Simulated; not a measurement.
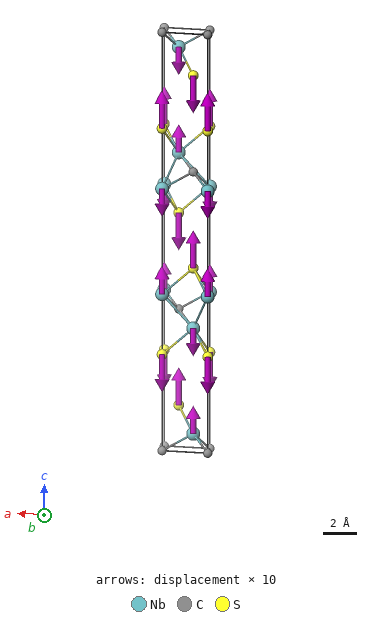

A relaxation of solid Nb$_{2}$CS$_{2}$ (set up in R-3m) (coarse preliminary run). The starting structure is drawn; purple arrows show the displacements (the part carried along by the change of the cell is left out), magnified 10 times.

The picture is a ball-and-stick view of the conventional cell (3 times the calculation's cell), seen from a free direction. Lengths and directions refer to the drawn axes.

These are results of DFT PBE+D3(BJ), scalar-relativistic, plane waves, PAW, not measurements.

Input
```yaml
crystal:
  lattice:
    - [1.637, 0.9451223907, 8.4883333333]
    - [-1.637, 0.9451223907, 8.4883333333]
    - [0.0, -1.8902447813, 8.4883333333]
  atoms:
    - { symbol: Nb, position: [0.374, 0.374, 0.374] }
    - { symbol: Nb, position: [0.626, 0.626, 0.626] }
    - { symbol: C, position: [0.0, 0.0, 0.0] }
    - { symbol: S, position: [0.23, 0.23, 0.23] }
    - { symbol: S, position: [0.77, 0.77, 0.77] }
basis:
  ecutwfc: 420
kpoints:
  mp_grid: { grid: [6, 6, 6] }
hamiltonian:
  xc: pbe
  dispersion: d3bj
scf:
  occupations: { method: gaussian, width: 0.1 }
output:
  forces: true
  stress: true
  eigenvalues: true
relax:
  adjacent_minimum: "off"
  f_tol: 0.05
  max_steps: 70
  cell: { stress_tol: 0.5 }
```

Run as
```bash
dft run input.yaml --threads 2 --pin off --max-ram 5120MiB --backend cpu --events-out ev --progress --plain --runs-dir out
```

> Describe the change and its energy.

After 4 accepted moves (5 points after the start) the energy has fallen by 0.672 eV per cell of the calculation. The largest force component goes from 3.4 to 0.013 eV/Å. Pressure: 12.55 GPa at the start and 0.01 GPa at the end. At 1 point the geometry stayed and the basis and grid were re-selected for the new cell (energy shift of 1.0 meV per cell of the calculation at most each time). The largest moves relative to the cell, 0.23 Å, are those of S4 and S5. S4 goes along −c. Largest moves by element: S 0.23 Å, Nb 0.17 Å. C stays in place. Cell: a = b 3.274 → 3.253 Å (−0.6 %), c 25.465 → 25.037 Å (−1.7 %). Volume −2.9 %. Near-neighbour distances that change, for instance: Nb1–Nb2 2.804 → 3.030 Å, Nb1–C3 2.155 → 2.223 Å, Nb1–Nb1 3.274 → 3.253 Å, Nb1–S5 2.474 → 2.486 Å. Bond angles that change, for instance: Nb1–C3–Nb1 98.8° → 94.1°, Nb1–C3–Nb2 81.2° → 85.9°. The space group stays R-3m (No. 166).

The PBE+D3(BJ) cell relaxation behind this (5 atoms in its input) needed 15 s (wall time) on 2 threads of Intel Xeon Platinum 8488C (Sapphire Rapids), with a peak memory of 0.47 GiB. The host was shared, so the time is rough. The program was a development build.
